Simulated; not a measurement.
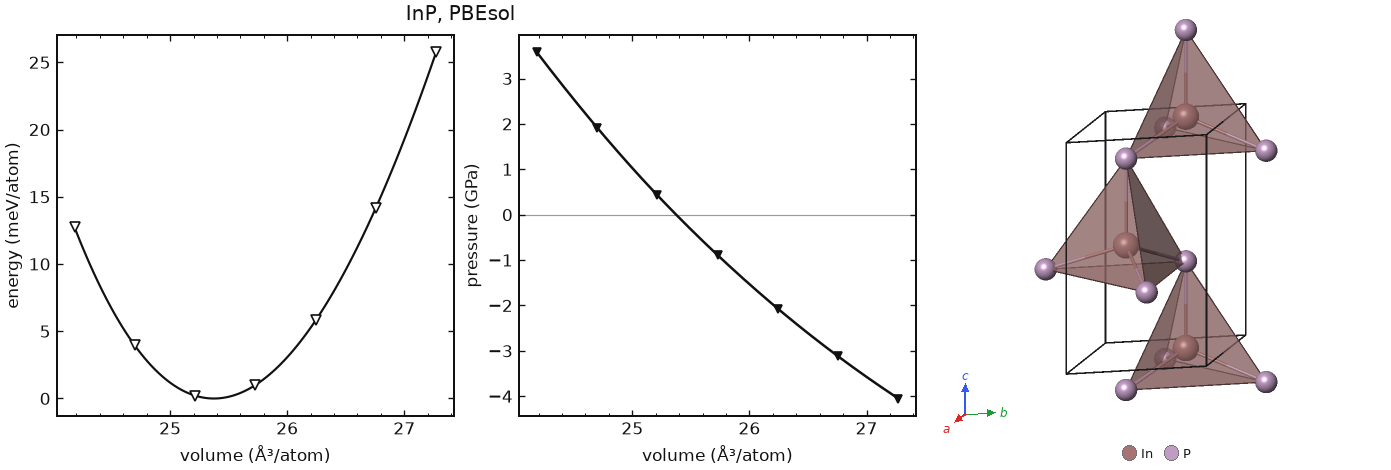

The plot gives the computed energy and pressure against volume for InP, space group P6_3mc (No. 186). The conventional cell is drawn beside the plot.

Cell as given: a = 4.168 Å, b = 4.168 Å, c = 6.840 Å, α = 90.00°, β = 90.00°, γ = 120.00°; 4 atoms.

Method: plane-wave DFT, no spin polarisation; energies at scaled volumes of the given cell, shape and fractions fixed, counted from the fit's minimum, third-order Birch-Murnaghan fit. Level: PBEsol.

- k mesh: 7×7×4
- occupations: Fermi–Dirac
- smearing width: 0.05 eV
- potentials: built-in PAW
- wave cutoff: 420 eV
- density cutoff: 1680 eV

Give the values behind the plot as a table.

| volume (Å³/atom) | energy (meV/atom) | pressure (GPa) |
| --- | --- | --- |
| 24.18 | 12.72 | 3.58 |
| 24.70 | 3.94 | 1.92 |
| 25.21 | 0.21 | 0.43 |
| 25.73 | 1.00 | −0.89 |
| 26.24 | 5.80 | −2.07 |
| 26.76 | 14.18 | −3.12 |
| 27.27 | 25.74 | −4.05 |

Caveats: the atomic fractions, and in a volume scan the shape, are frozen while scaling, which makes layered, chain and framework solids too stiff.

Cost: the PBEsol equation of state behind this (4 atoms in its input) took 16 s on 2 threads of Arm Neoverse V2. The host was shared, and the program was a development build.
